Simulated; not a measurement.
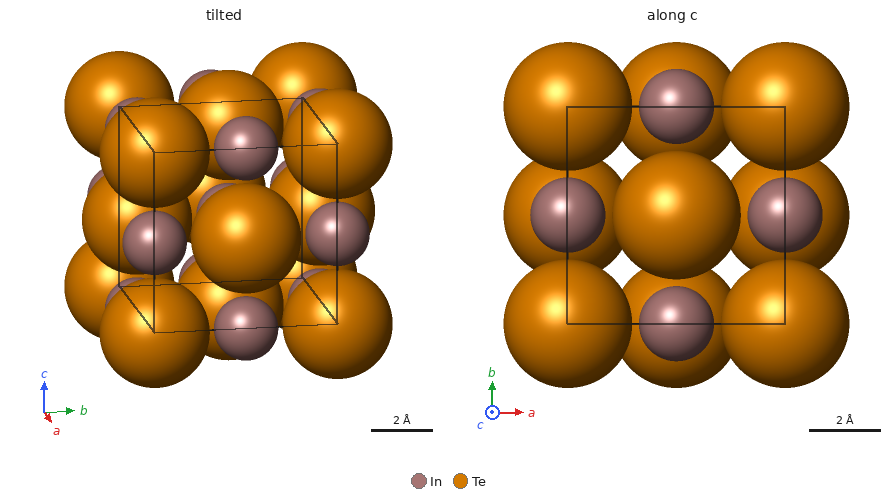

Figure: space-filling view slightly off an axis and along the c axis. The outline marks the conventional unit cell.

The cell is given by a = 6.182 Å, b = 6.182 Å, c = 6.182 Å, α = 90.00°, β = 90.00°, γ = 90.00°.

The composition is InTe.

Q: To which lattice type does it belong?

A: Face-centred cubic.

Q: Name the space group.

A: Fm-3m (No. 225), with In on 4b and Te on 4a.

Q: Structure type?

A: Rock salt (NaCl type).

The structure comes from a structure as deposited in the Crystallography Open Database. The geometry comes from a coarse first relaxation with DFT PBE+D3(BJ), scalar-relativistic, plane waves, PAW.

A run of the PBE+D3(BJ) cell relaxation behind this took 1.5 s of wall time on 2 threads of AMD EPYC 9R45 (Zen 5). Shared host; development build.
